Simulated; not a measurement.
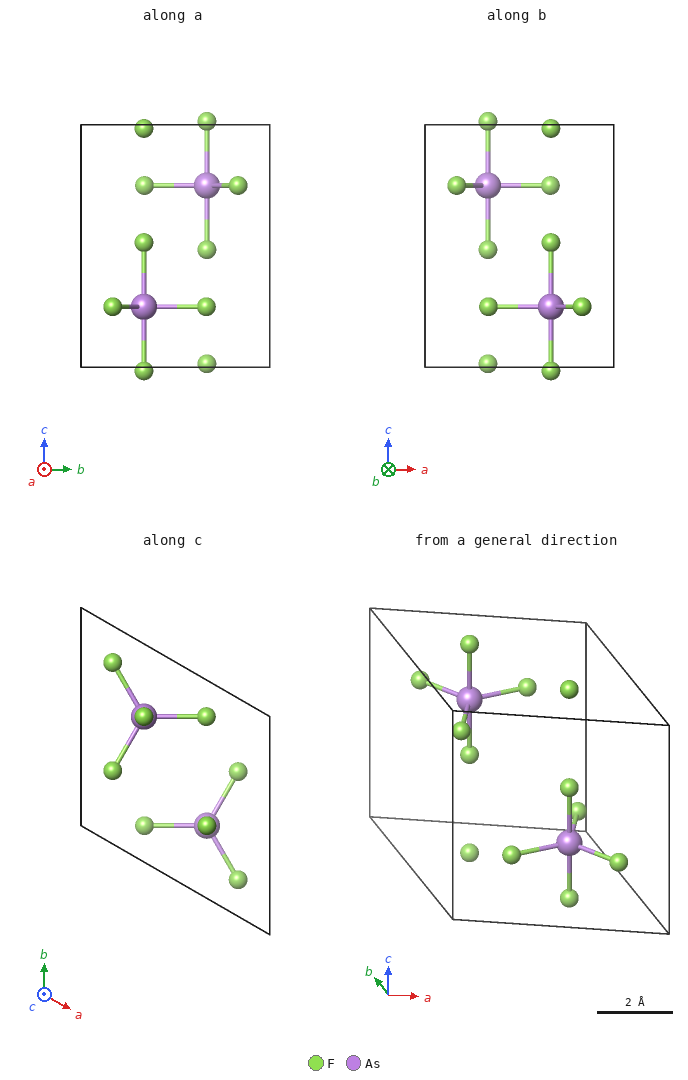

The crystal in a ball-and-stick representation, seen along the a axis, along the b axis, along the c axis and from a general direction. The outline marks the conventional unit cell.

The cell is given by a = 5.827 Å, b = 5.827 Å, c = 6.476 Å, α = 90.00°, β = 90.00°, γ = 120.00°.

A stick is drawn for As–F up to 2.04 Å (cut-off distances).

**What is the formula unit?**

AsF₅. The cell holds 2 As, 10 F, counting shared atoms by their share.

**Which space group does it belong to?**

P6_3/mmc (No. 194), with F on 4f, F on 6h and As on 2d.

**Give the coordination environment of As.**

Five F in a trigonal bipyramidal arrangement at about 1.7 Å.

**Which atoms are bonded to F?**

Each F has one As at about 1.7 Å.

**How far does the bonding extend?**

The bonds build separate AsF5 groups.

The geometry is that of a structure as deposited in the Crystallography Open Database, scaled to 102.9 % of the listed volume, without relaxation. It went into a calculation with the program.

At this level of theory the cell isn't at rest (compressed, at 6 GPa and force components up to 1.3 eV/Å), so its distances can differ from those at equilibrium, the more so the softer the solid.

Run time: the run behind this (12 atoms in its input) took 1.7 min (wall time) on one thread (processor not recorded). The program was a development build.
